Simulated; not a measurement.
Single-point calculation, with input and output: SnO₂ (part 2 of 2)

The same run, continued: SnO₂ (48 atoms in the cell); DFT PBE, scalar-relativistic, plane waves, PAW, no spin polarisation; cutoff 420 eV, 2×2×2 k-mesh, Gaussian smearing of 0.05 eV. The structure derives from a Materials Project entry.

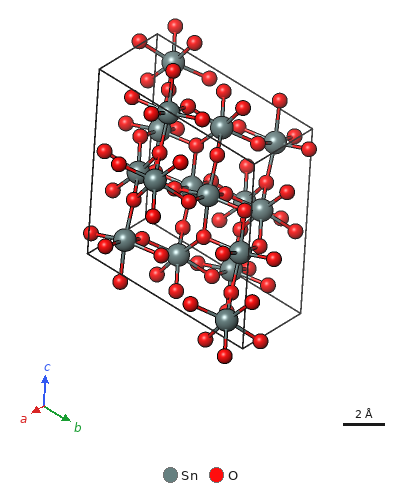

Figure 1. The structure as given in the input (ball-and-stick view of the cell of the calculation, seen slightly off an axis; bonded neighbours outside the cell are drawn too). An atom can appear more than once, as a periodic image.

## What the program printed, continued
```
  k-point 1: bands = ["-11.3905", "-11.3905", "-11.3134", "-11.3134", "-11.3134", "-11.3134", "-11.1599", "-11.1599", "-11.1523", "-11.1523", "-11.0597", "-11.0597", "-11.0597", "-11.0597", "-11.0304", "-11.0304", "-10.8835", "-10.8835", "-10.7675", "-10.7675", "-10.7675", "-10.7675", "-10.7110", "-10.7110", "-10.5567", "-10.5567", "-10.5567", "-10.5567", "-10.5540", "-10.5540", "-10.5281", "-10.5281", "-10.4660", "-10.4660", "-10.4660", "-10.4660", "-10.4617", "-10.4617", "-10.4391", "-10.4391",
      "-10.4391", "-10.4391", "-10.4307", "-10.4307", "-10.4144", "-10.4144", "-10.4043", "-10.4043", "-10.3911", "-10.3911", "-10.3791", "-10.3791", "-10.3661", "-10.3661", "-10.3661", "-10.3661", "-10.3455", "-10.3455", "-10.3455", "-10.3455", "-10.3369", "-10.3369", "-10.3285", "-10.3285", "-10.3218", "-10.3218", "-10.3185", "-10.3185", "-10.3109", "-10.3109", "-10.3109", "-10.3109", "-10.3055", "-10.3055", "-10.3020", "-10.3020", "-10.3020", "-10.3020", "-10.2946", "-10.2946",
      "-9.0100", "-9.0100", "-8.3066", "-8.3066", "-8.3066", "-8.3066", "-7.8542", "-7.8542", "-7.6127", "-7.6127", "-7.4986", "-7.4986", "-7.4986", "-7.4986", "-7.3910", "-7.3910", "-6.7051", "-6.7051", "-6.7051", "-6.7051", "-6.6143", "-6.6143", "-6.4491", "-6.4491", "-6.2932", "-6.2932", "-6.0682", "-6.0682", "-6.0682", "-6.0682", "-5.7579", "-5.7579", "2.0495", "2.0495", "2.2139", "2.2139", "2.2949", "2.2949", "2.2949", "2.2949",
      "2.9787", "2.9787", "3.6085", "3.6085", "3.6085", "3.6085", "4.3317", "4.3317", "4.7196", "4.7196", "4.7661", "4.7661", "5.1345", "5.1345", "5.1345", "5.1345", "5.4256", "5.4256", "5.4256", "5.4256", "5.4505", "5.4505", "5.4657", "5.4657", "5.9140", "5.9140", "6.1020", "6.1020", "6.1020", "6.1020", "6.3157", "6.3157", "6.5786", "6.5786", "6.5786", "6.5786", "6.7615", "6.7615", "7.1240", "7.1240",
      "7.2625", "7.2625", "7.2625", "7.2625", "7.4027", "7.4027", "7.4778", "7.4778", "7.5840", "7.5840", "7.7752", "7.7752", "7.8077", "7.8077", "7.8077", "7.8077", "8.2701", "8.2701", "8.3149", "8.3149", "8.3792", "8.3792", "8.3792", "8.3792", "8.4928", "8.4928", "8.5111", "8.5111", "8.5112", "8.5112", "8.5112", "8.5112", "8.6103", "8.6103", "8.6168", "8.6168", "8.6168", "8.6168", "8.9106", "8.9106",
      "8.9813", "8.9813", "9.1182", "9.1182", "9.1548", "9.1548", "9.1548", "9.1548", "12.6118", "12.6118", "13.9635", "13.9635", "13.9635", "13.9635", "14.4597", "14.4597", "15.2126", "15.2126", "15.2126", "15.2126", "15.4753", "15.4753", "15.6039", "15.6039", "17.1585", "17.1585", "17.1585", "17.1585", "17.2590", "17.2590", "17.5710", "17.5710", "18.4787", "18.4787", "18.4787", "18.4787", "18.5167", "18.5167", "19.0395", "19.0395",
      "19.0428"]
  k-point 2: bands = ["-11.3594", "-11.3594", "-11.3380", "-11.3380", "-11.2689", "-11.2689", "-11.2231", "-11.2231", "-11.2089", "-11.2089", "-11.0775", "-11.0775", "-11.0107", "-11.0107", "-11.0044", "-11.0044", "-10.8563", "-10.8563", "-10.8308", "-10.8308", "-10.6660", "-10.6660", "-10.6546", "-10.6546", "-10.6479", "-10.6479", "-10.5843", "-10.5843", "-10.5436", "-10.5436", "-10.5305", "-10.5305", "-10.4680", "-10.4680", "-10.4670", "-10.4670", "-10.4553", "-10.4553", "-10.4363", "-10.4363",
      "-10.4247", "-10.4247", "-10.4172", "-10.4172", "-10.4141", "-10.4141", "-10.4126", "-10.4126", "-10.3873", "-10.3873", "-10.3829", "-10.3829", "-10.3824", "-10.3824", "-10.3823", "-10.3823", "-10.3626", "-10.3626", "-10.3400", "-10.3400", "-10.3346", "-10.3346", "-10.3275", "-10.3275", "-10.3212", "-10.3212", "-10.3176", "-10.3176", "-10.3116", "-10.3116", "-10.3039", "-10.3039", "-10.3011", "-10.3011", "-10.3011", "-10.3011", "-10.3006", "-10.3006", "-10.2957", "-10.2957",
      "-8.9741", "-8.9741", "-8.4420", "-8.4420", "-8.2800", "-8.2800", "-7.8643", "-7.8643", "-7.6871", "-7.6871", "-7.5557", "-7.5557", "-7.1387", "-7.1387", "-7.0738", "-7.0738", "-7.0556", "-7.0556", "-6.8537", "-6.8537", "-6.7150", "-6.7150", "-6.4297", "-6.4297", "-6.3030", "-6.3030", "-6.0717", "-6.0717", "-5.8549", "-5.8549", "-5.8389", "-5.8389", "2.0401", "2.0401", "2.1003", "2.1003", "2.3801", "2.3801", "2.5891", "2.5891",
      "2.8011", "2.8011", "3.2408", "3.2408", "4.0212", "4.0212", "4.0871", "4.0871", "4.6815", "4.6815", "4.7349", "4.7349", "4.9786", "4.9786", "5.1426", "5.1426", "5.2767", "5.2767", "5.5712", "5.5712", "5.5932", "5.5932", "5.9352", "5.9352", "5.9388", "5.9388", "6.2054", "6.2054", "6.2820", "6.2820", "6.3161", "6.3161", "6.3195", "6.3195", "6.6624", "6.6624", "6.8275", "6.8275", "6.8959", "6.8959",
      "7.1266", "7.1266", "7.1402", "7.1402", "7.2240", "7.2240", "7.4181", "7.4181", "7.5189", "7.5189", "7.9075", "7.9075", "7.9406", "7.9406", "7.9910", "7.9910", "8.0672", "8.0672", "8.1417", "8.1417", "8.2471", "8.2471", "8.4094", "8.4094", "8.4264", "8.4264", "8.4608", "8.4608", "8.4830", "8.4830", "8.5121", "8.5121", "8.5779", "8.5779", "8.7927", "8.7927", "8.8159", "8.8159", "8.9407", "8.9407",
      "9.0510", "9.0510", "9.1139", "9.1139", "9.1815", "9.1815", "9.1992", "9.1992", "12.6784", "12.6784", "13.6894", "13.6894", "14.2741", "14.2741", "14.3206", "14.3206", "15.2875", "15.2875", "15.3628", "15.3628", "15.3907", "15.3907", "15.6084", "15.6084", "16.7788", "16.7788", "17.2558", "17.2558", "17.5874", "17.5874", "17.6483", "17.6484", "17.6693", "17.6693", "18.5586", "18.5586", "18.6740", "18.6740", "18.6784", "18.6784",
      "19.0200"]
  k-point 4: bands = ["-11.4184", "-11.4184", "-11.2481", "-11.2481", "-11.2332", "-11.2332", "-11.2300", "-11.2300", "-11.2300", "-11.2300", "-11.0790", "-11.0790", "-11.0391", "-11.0391", "-11.0004", "-11.0004", "-10.9139", "-10.9139", "-10.8835", "-10.8835", "-10.6581", "-10.6581", "-10.6581", "-10.6581", "-10.5843", "-10.5843", "-10.5664", "-10.5664", "-10.5202", "-10.5202", "-10.5191", "-10.5191", "-10.4797", "-10.4797", "-10.4555", "-10.4555", "-10.4555", "-10.4555", "-10.4437", "-10.4437",
      "-10.4397", "-10.4397", "-10.4283", "-10.4283", "-10.4144", "-10.4144", "-10.3983", "-10.3983", "-10.3905", "-10.3905", "-10.3860", "-10.3860", "-10.3706", "-10.3706", "-10.3536", "-10.3536", "-10.3395", "-10.3395", "-10.3380", "-10.3380", "-10.3380", "-10.3380", "-10.3331", "-10.3331", "-10.3207", "-10.3207", "-10.3202", "-10.3202", "-10.3124", "-10.3124", "-10.3041", "-10.3041", "-10.3041", "-10.3041", "-10.3029", "-10.3029", "-10.2998", "-10.2998", "-10.2941", "-10.2941",
      "-8.7882", "-8.7882", "-8.7068", "-8.7068", "-8.6055", "-8.6055", "-7.6924", "-7.6924", "-7.6924", "-7.6924", "-7.5214", "-7.5214", "-7.1278", "-7.1278", "-6.8967", "-6.8967", "-6.6976", "-6.6976", "-6.6501", "-6.6501", "-6.6501", "-6.6501", "-6.5984", "-6.5984", "-6.5387", "-6.5387", "-6.1344", "-6.1344", "-6.0861", "-6.0861", "-5.8215", "-5.8215", "1.8428", "1.8428", "1.9504", "1.9504", "2.0245", "2.0245", "3.1413", "3.1413",
      "3.1413", "3.1413", "3.3737", "3.3737", "4.3337", "4.3337", "4.3887", "4.3887", "4.6899", "4.6899", "5.0852", "5.0852", "5.0970", "5.0970", "5.1850", "5.1850", "5.3821", "5.3821", "5.3821", "5.3821", "5.3894", "5.3894", "5.4254", "5.4254", "5.5297", "5.5297", "5.6025", "5.6025", "5.8072", "5.8072", "6.0366", "6.0366", "6.0366", "6.0366", "6.5560", "6.5560", "6.7969", "6.7969", "7.3440", "7.3440",
      "7.3565", "7.3565", "7.4966", "7.4966", "7.6290", "7.6290", "7.6828", "7.6828", "7.7162", "7.7162", "7.7162", "7.7162", "7.8125", "7.8125", "8.1161", "8.1161", "8.1779", "8.1779", "8.2160", "8.2160", "8.2160", "8.2160", "8.2352", "8.2352", "8.3710", "8.3710", "8.4089", "8.4089", "8.4167", "8.4167", "8.4895", "8.4895", "8.5261", "8.5261", "8.8908", "8.8908", "8.8908", "8.8908", "8.9758", "8.9758",
      "9.0138", "9.0138", "9.0789", "9.0789", "9.1554", "9.1554", "9.1973", "9.1973", "13.3256", "13.3256", "13.6920", "13.6920", "13.7929", "13.7929", "14.5249", "14.5249", "14.6832", "14.6832", "14.6832", "14.6832", "15.4625", "15.4625", "16.1490", "16.1490", "17.0426", "17.0426", "17.6853", "17.6853", "17.9081", "17.9081", "17.9275", "17.9275", "17.9275", "17.9275", "18.0099", "18.0099", "18.2497", "18.2497", "18.7320", "18.7320",
      "18.9171"]
```

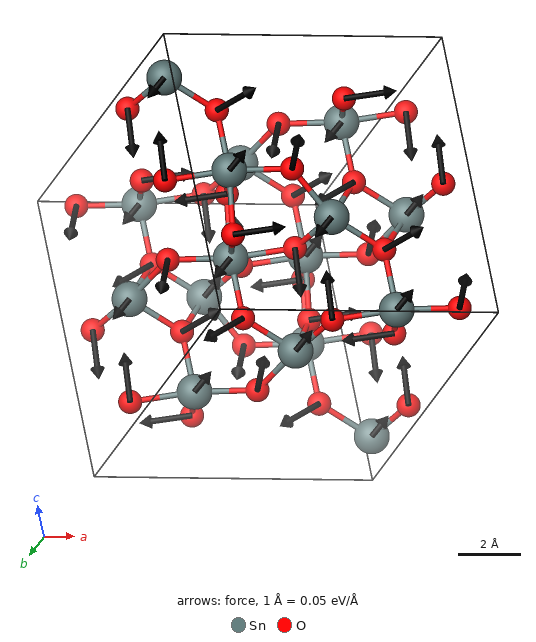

Figure 2. Forces on the atoms as black arrows (ball-and-stick view of the cell of the calculation, seen at an oblique angle). The largest act on all 32 O atoms (0.09 eV/Å); all 16 Sn atoms (0.04 eV/Å). Atoms are counted from 1 in the order of the input and aren't labelled in the picture. The geometry is not a stationary point of this energy.

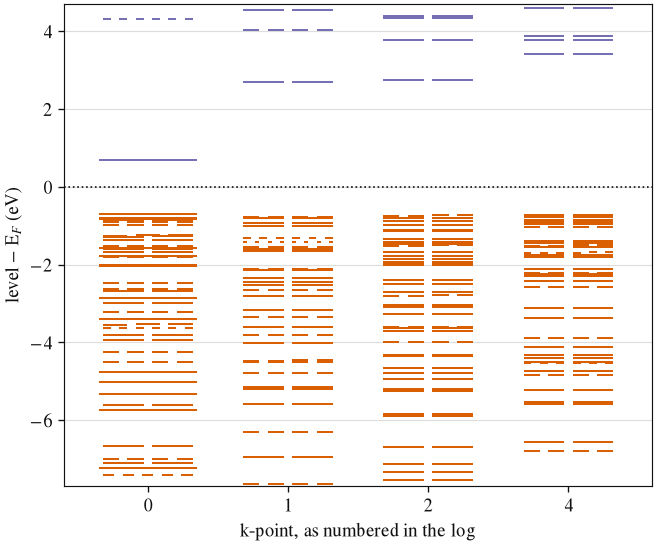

Figure 3. Kohn–Sham levels near the Fermi level (dotted) at the few k-points that the log prints; levels within 0.02 eV of each other stand side by side. Among these points the highest filled and lowest empty levels are 1.38 eV apart, which is the gap on the mesh.

This output came from the following input.

## The input
```yaml
crystal:
  lattice:
    - [-4.735146, 5.750912, 5.247114]
    - [4.735146, -5.750912, 5.247114]
    - [4.735146, 5.750912, -5.247114]
  atoms:
    - { symbol: Sn, position: [0.707724, 0.125, 0.082724] }
    - { symbol: Sn, position: [0.207724, 0.625, 0.082724] }
    - { symbol: Sn, position: [0.207724, 0.125, 0.582724] }
    - { symbol: Sn, position: [0.707724, 0.625, 0.582724] }
    - { symbol: Sn, position: [0.542276, 0.125, 0.417276] }
    - { symbol: Sn, position: [0.042276, 0.625, 0.417276] }
    - { symbol: Sn, position: [0.042276, 0.125, 0.917276] }
    - { symbol: Sn, position: [0.542276, 0.625, 0.917276] }
    - { symbol: Sn, position: [0.292276, 0.375, 0.417276] }
    - { symbol: Sn, position: [0.792276, 0.875, 0.417276] }
    - { symbol: Sn, position: [0.792276, 0.375, 0.917276] }
    - { symbol: Sn, position: [0.292276, 0.875, 0.917276] }
    - { symbol: Sn, position: [0.457724, 0.375, 0.082724] }
    - { symbol: Sn, position: [0.957724, 0.875, 0.082724] }
    - { symbol: Sn, position: [0.957724, 0.375, 0.582724] }
    - { symbol: Sn, position: [0.457724, 0.875, 0.582724] }
    - { symbol: O, position: [0.842864, 0.404454, 0.168714] }
    - { symbol: O, position: [0.342864, 0.904454, 0.168714] }
    - { symbol: O, position: [0.342864, 0.404454, 0.668714] }
    - { symbol: O, position: [0.842864, 0.904454, 0.668714] }
    - { symbol: O, position: [0.907136, 0.075851, 0.061591] }
    - { symbol: O, position: [0.407136, 0.575851, 0.061591] }
    - { symbol: O, position: [0.407136, 0.075851, 0.561591] }
    - { symbol: O, position: [0.907136, 0.575851, 0.561591] }
    - { symbol: O, position: [0.73574, 0.174149, 0.331286] }
    - { symbol: O, position: [0.23574, 0.674149, 0.331286] }
    - { symbol: O, position: [0.23574, 0.174149, 0.831286] }
    - { symbol: O, position: [0.73574, 0.674149, 0.831286] }
    - { symbol: O, position: [0.51426, 0.345546, 0.438409] }
    - { symbol: O, position: [0.01426, 0.845546, 0.438409] }
    - { symbol: O, position: [0.01426, 0.345546, 0.938409] }
    - { symbol: O, position: [0.51426, 0.845546, 0.938409] }
    - { symbol: O, position: [0.48574, 0.154454, 0.061591] }
    - { symbol: O, position: [0.98574, 0.654454, 0.061591] }
    - { symbol: O, position: [0.98574, 0.154454, 0.561591] }
    - { symbol: O, position: [0.48574, 0.654454, 0.561591] }
    - { symbol: O, position: [0.26426, 0.325851, 0.168714] }
    - { symbol: O, position: [0.76426, 0.825851, 0.168714] }
    - { symbol: O, position: [0.76426, 0.325851, 0.668714] }
    - { symbol: O, position: [0.26426, 0.825851, 0.668714] }
    - { symbol: O, position: [0.092864, 0.424149, 0.438409] }
    - { symbol: O, position: [0.592864, 0.924149, 0.438409] }
    - { symbol: O, position: [0.592864, 0.424149, 0.938409] }
    - { symbol: O, position: [0.092864, 0.924149, 0.938409] }
    - { symbol: O, position: [0.157136, 0.095546, 0.331286] }
    - { symbol: O, position: [0.657136, 0.595546, 0.331286] }
    - { symbol: O, position: [0.657136, 0.095546, 0.831286] }
    - { symbol: O, position: [0.157136, 0.595546, 0.831286] }
basis:
  ecutwfc: 420
  fft_grid_basis: typed
kpoints:
  mp_grid: { grid: [2, 2, 2] }
hamiltonian:
  xc: pbe
  pseudopotentials: { kind: paw }
scf:
  occupations: { method: gaussian, width: 0.05 }
output:
  forces: true
  stress: false
  eigenvalues: true
  bader: false
  write_density: true
  volumetric_format: npy
```

Command:
```bash
dft run input.yaml --threads 4 --pin off --max-ram 10240MiB --backend cpu --events-out ev --progress --plain --runs-dir out
```

## Key numbers

| quantity | value |
| --- | --- |
| outcome | converged |
| space group (tolerance 0.01 Å) | Pbcn (60) |
| electrons treated | 416 |
| free energy | −114542.4403 eV |
| Fermi energy | 9.922 eV |
| gap on the k-point mesh | 1.38 eV |
| largest force (length of the vector) | 0.088 eV/Å |
| hardware | 4 threads of Arm Neoverse N1, 98 GiB of memory available, shared host |
| wall time | 25 s (CPU time 92 s) |
| peak memory | 3.1 GiB |

## Remarks

The program warns: the structure was made exactly symmetric.
